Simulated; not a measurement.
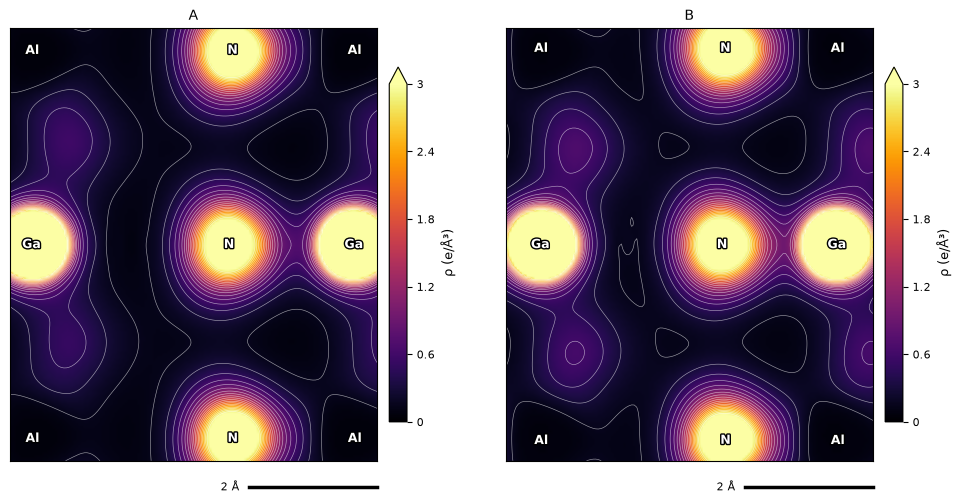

Al3GaN4. The valence electron density of two cells that differ in size and shape, on the (011̄) plane of each (indices in the axes of the calculation cell), at one length scale and on one colour scale; one has 9.0 and the other 10.3 Å³ an atom.

Space group Pm; a cell that goes back to a database of computed crystals (as listed there, or changed since), not necessarily the ambient phase.

Computed with DFT PBEsol, scalar-relativistic, plane waves, PAW.

Core electrons are frozen (PAW), and the valence fields are smoothed inside the atomic spheres.

**Which panel shows the smaller cell, and what does the compression change?**

Panel B is the smaller cell, by 12 % in volume. From the larger cell to the smaller, one Ga–N contact goes from 1.96 to 1.80 Å, and the density at its midpoint from 0.74 to 0.98 e/Å³, the ELF there from 0.45 to 0.50; Al–N goes from 1.91 to 1.75 Å, and the density at its midpoint from 0.66 to 0.85 e/Å³; the pressure goes from 9 to 47 GPa; the Kohn–Sham gap goes from 3.7 eV to 4.5 eV.

Of two timed runs behind this (PBEsol single point; inputs of 8 atoms), the shorter took 2.6 s of wall time and the longer 3.2 s, on 2 threads of AMD EPYC 9R45 (Zen 5). The hosts were shared, so the times are rough. The program was a development build.
